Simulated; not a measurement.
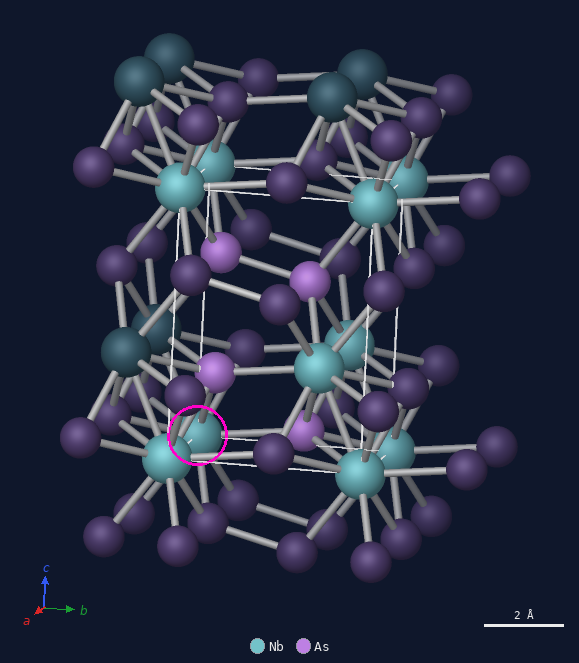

The crystal in a ball-and-stick representation, seen slightly off an axis. Atoms at the boundary of the unit cell (the box) are drawn once for each face, edge or corner they touch. Atoms outside the box are added where they are bonded to one inside, in fainter colours.

Unit-cell dimensions: a = 3.39 Å, b = 4.99 Å, c = 6.92 Å, α = 91.72°, β = 102.22°, γ = 109.73°.

Sticks mark As–As up to 2.76 Å, As–Nb up to 3.29 Å, Nb–Nb up to 3.02 Å (cut-off distances).

Question: Which compound is drawn?

Answer: NbAs₂. The cell holds 2 Nb, 4 As, counting shared atoms by their share.

Question: What extended units do the bonds make?

Answer: The bonds build a three-dimensional framework.

Source of the structure: a measured structure from the Crystallography Open Database. The cell was then strained or its atoms displaced on purpose. It was run through an electronic-structure code as a DFT input.

At this level of theory the cell isn't at rest (compressed, at 5 GPa and force components up to 1.0 eV/Å), so its distances can differ from those at equilibrium, the more so the softer the solid.

The PBE single point behind this (6 atoms in its input) took 81 s on one thread of Intel Xeon at 2.7 GHz, with a peak memory of 0.82 GiB. Launch command: `dft run input.yaml --threads 1 --pin off --max-ram 2560MiB --backend cpu --events-out ev --progress --plain --runs-dir out`. The host was shared with other jobs. The program was a development build.
